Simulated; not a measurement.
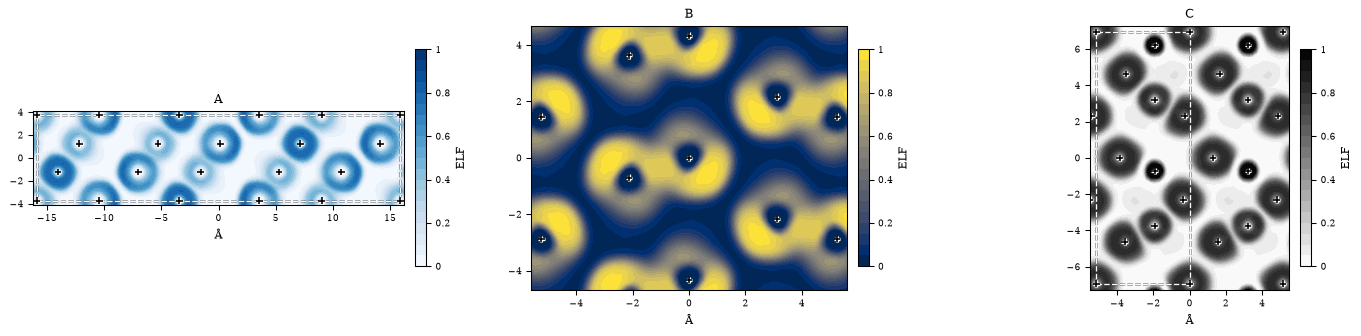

The electron localisation function of 3 systems, each on a plane through atoms (crosses mark nuclei in the plane).

Level of theory: DFT r2SCAN, scalar-relativistic, plane waves, PAW.

System 1: P, the (100) plane of the conventional cell. Space group Cmce; computed pressure about 2 GPa in this cell.

System 2: Bi$_{2}$Te$_{2}$Se, the (110) plane of the conventional cell. Space group R-3m; a cell that goes back to a database of computed crystals (as listed there, or changed since), not necessarily the ambient phase.

```
Bi Te Se
1.0
     4.32194    0.00000    0.00000
    -2.16097    3.74291    0.00000
     0.00000    0.00000   31.75671
Bi Te Se
6 6 3
Direct
  0.33333 0.66667 0.27468
  0.00000 0.00000 0.60802
  0.66667 0.33333 0.94135
  0.33333 0.66667 0.05865
  0.00000 0.00000 0.39198
  0.66667 0.33333 0.72532
  0.00000 0.00000 0.22028
  0.66667 0.33333 0.55362
  0.33333 0.66667 0.88695
  0.66667 0.33333 0.11305
  0.33333 0.66667 0.44638
  0.00000 0.00000 0.77972
  0.00000 0.00000 0.00000
  0.66667 0.33333 0.33333
  0.33333 0.66667 0.66667
```

System 3: LiNbO$_{3}$, the (010) plane of the conventional cell. Space group R3c.

> Which map belongs to which system?

Panel A is system 2, Bi$_{2}$Te$_{2}$Se: the plane holds Bi, Te and Se. Bi–Te (3.03 Å): the ELF peaks at about 0.70 in the valence shell of Te, 1.3 Å from its nucleus, and drops to about 0.35 between the two atoms. Panel B is system 1, P: the plane holds P. P–P (2.24 Å): the ELF peaks at about 0.90 between the atoms: a covalent bond. Panel C is system 3, LiNbO$_{3}$: the plane holds Li, Nb and O. Nb–O (1.88 Å): the ELF peaks at about 0.80 in the valence shell of O, 0.6 Å from its nucleus, and drops to about 0.30 between the two atoms; no localised pair shows between them.

Timing: 3 timed runs behind this (r2SCAN relaxation; inputs of 4 to 10 atoms) took 16 to 67 s of wall time each, on 8 to 16 threads of Arm Neoverse N1. Launch command of the longest: `dft run input.yaml --threads 8 --pin off --max-ram 28672MiB --backend cpu --events-out ev --progress --plain --runs-dir out`. The hosts were shared, and the program was a development build.
